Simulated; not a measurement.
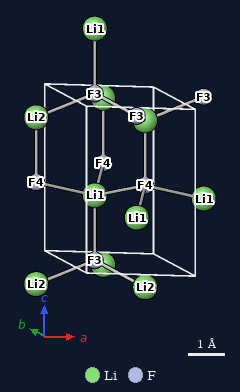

Starting structure of crystalline LiF (built on the database structure type). Style: ball-and-stick. Shown: the cell of the calculation, slightly off an axis.

The calculation used DFT, r2SCAN+rVV10, plane waves, PAW.

Input file:
```yaml
crystal:
  lattice:
    - [3.0944557959, 0.0, 0.0]
    - [-1.5472278979, 2.6798773302, 0.0]
    - [0.0, 0.0, 4.81423561]
  atoms:
    - { symbol: Li, position: [0.3333333333, 0.6666666667, 0.3822571074] }
    - { symbol: Li, position: [0.6666666667, 0.3333333333, 0.8822571074] }
    - { symbol: F, position: [0.3333333333, 0.6666666667, 0.9927408926] }
    - { symbol: F, position: [0.6666666667, 0.3333333333, 0.4927408926] }
kpoints:
  mp_grid: { grid: [12, 12, 6] }
hamiltonian:
  xc: r2scan
  dispersion: rvv10
scf:
  occupations: { method: fermi_dirac, width: 0.03 }
relax:
  f_tol: 0.01
  cell: {}
  max_steps: 120
output:
  write_density: true
  write_potential: true
  elf: true
  volumetric_format: npy
```

Command:
```bash
dft run input.yaml --threads 2 --pin off --max-ram 20275MiB --backend cpu --events-out ev --progress --plain --runs-dir out
```

**Where does the relaxation end?**

The atoms keep their places relative to the cell (all moves are under 0.005 Å). Cell: a = b 3.094 → 3.073 Å (−0.7 %), c 4.814 → 4.757 Å (−1.2 %). Volume −2.5 %. Near-neighbour distances that change, for instance: Li1–F4 1.864 → 1.849 Å, Li1–F3 1.875 → 1.860 Å. The space group stays P6_3mc (No. 186). Over 4 accepted moves (6 points after the start) the energy falls by 4.7 meV per cell of the calculation. Largest force component: 0.0038 eV/Å at the start, 0.00025 eV/Å at the end. The pressure goes from −1.46 to 0.00 GPa. The SCF was repeated twice at an unchanged geometry on a basis and grid sized afresh for the cell, which shifted the energy by 0.8 meV per cell of the calculation at most. Cost: 21 s on 2 threads of AMD EPYC 7R13 Processor (Zen 3), with other jobs on the host, peak memory 0.73 GiB.

History of the run:

```csv
step,"E − E(0), meV/atom","largest force component, eV/Å","pressure, GPa","volume, Å³/atom",note
0,0.00,0.0038,-1.46,9.981,
1,-0.66,0.0018,-1.03,9.902,
2,-1.37,0.0028,0.05,9.717,
3,-1.17,0.0029,0.07,9.717,"same geometry, new basis"
4,-1.17,0.0027,0.04,9.720,
5,-1.17,0.0003,0.00,9.727,
6,-1.17,0.0002,0.00,9.727,"same geometry, new basis"
```

The end point in the same view:

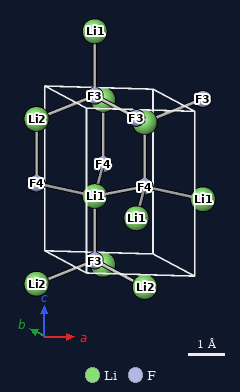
